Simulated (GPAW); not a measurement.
# MgZn₂O₃: what the fields show

```
Zn Mg O
1.0
     3.05260    0.00000    0.00000
    -1.52630    2.64363    0.00000
     0.00000    0.00000    7.45204
Zn Mg O
2 1 3
Direct
  0.66667 0.33333 0.33158
  0.33333 0.66667 0.66842
  0.00000 0.00000 0.00000
  0.00000 0.00000 0.50000
  0.66667 0.33333 0.83930
  0.33333 0.66667 0.16070
```

Space group P-3m1; a cell that goes back to a database of computed crystals (as listed there, or changed since), not necessarily the ambient phase; computed pressure about −7 GPa in this cell.

The calculation used Kohn-Sham DFT of a periodic cell, PBEsol, PAW data sets made by gpaw-setup for the functional in GPAW.

In a PAW calculation such maps are meaningful between the atoms, not at the nuclei.

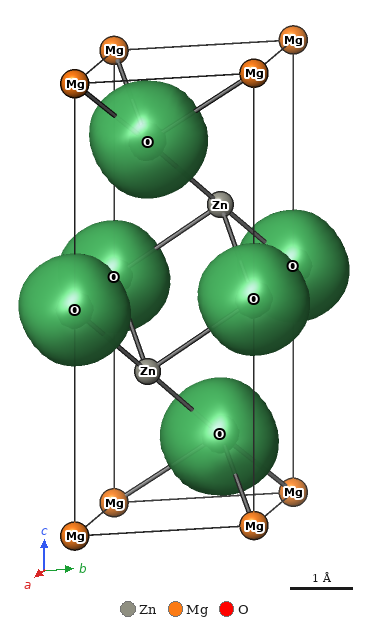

Figure 1. Isosurface of the electron localisation function at 0.6 (green), seen slightly off an axis. Core shells and regions of very low density are left out. Sticks mark near contacts.

Q: Where are the electrons localised?

A: The surface consists of three regions wrapped around O (the valence shell of each), counted in one cell of 6 atoms. Regions shared between cells count once. Profiles from the grid: Mg–O (2.13 Å): the ELF peaks at about 0.85 in the valence shell of O, 0.6 Å from its nucleus, and is about 0.35 at the midpoint; an ionic contact with no shared pair. Zn–O (2.16 Å): the ELF peaks at about 0.85 in the valence shell of O, 0.6 Å from its nucleus, and is about 0.20 at the midpoint; no localised pair shows between them.

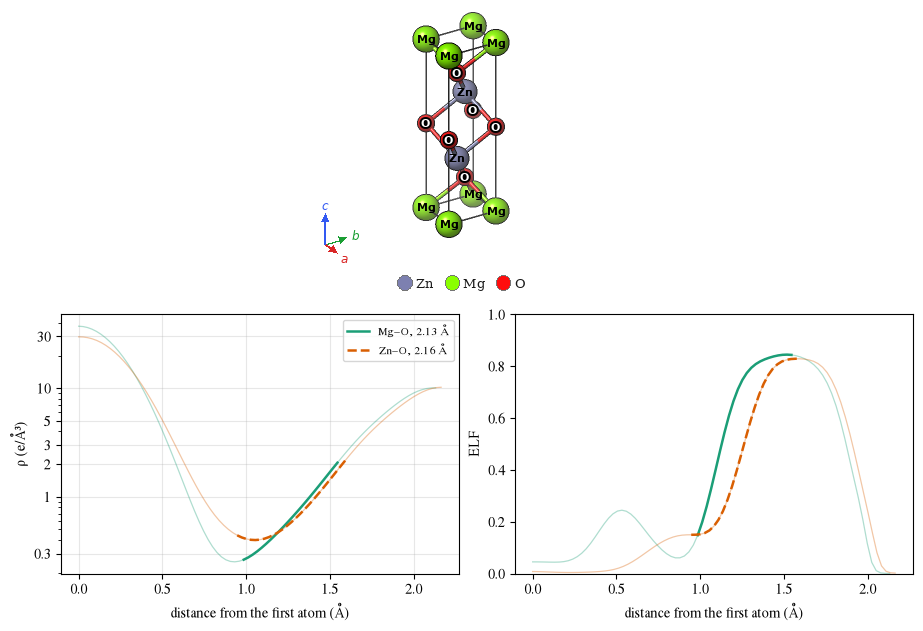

Figure 2. Valence pseudo-density and electron localisation function along straight lines between neighbouring atoms. Thin, pale parts lie inside the atomic spheres. The structure is drawn too.

Q: Compare the contacts.

A: Mg–O (2.13 Å): ρ at the midpoint is about 0.31 e/Å³; the ELF peaks at about 0.85 in the valence shell of O, 0.6 Å from its nucleus, and is about 0.35 at the midpoint (an ionic contact with no shared pair).
Zn–O (2.16 Å): ρ is about 0.4 e/Å³ halfway; the ELF peaks at about 0.85 in the valence shell of O, 0.6 Å from its nucleus, and is about 0.20 at the midpoint; no shared electron pair shows on this line.

Q: Does the calculation give a band gap?

A: It is gapped, with a Kohn–Sham gap of 1.6 eV on the k-point mesh, an upper bound to the gap of this method.

Timing: the PBEsol single point behind this (6 atoms in its input) took 1.9 min of wall time on one thread of Arm Neoverse V2. The host was shared with other jobs, which can slow a run.
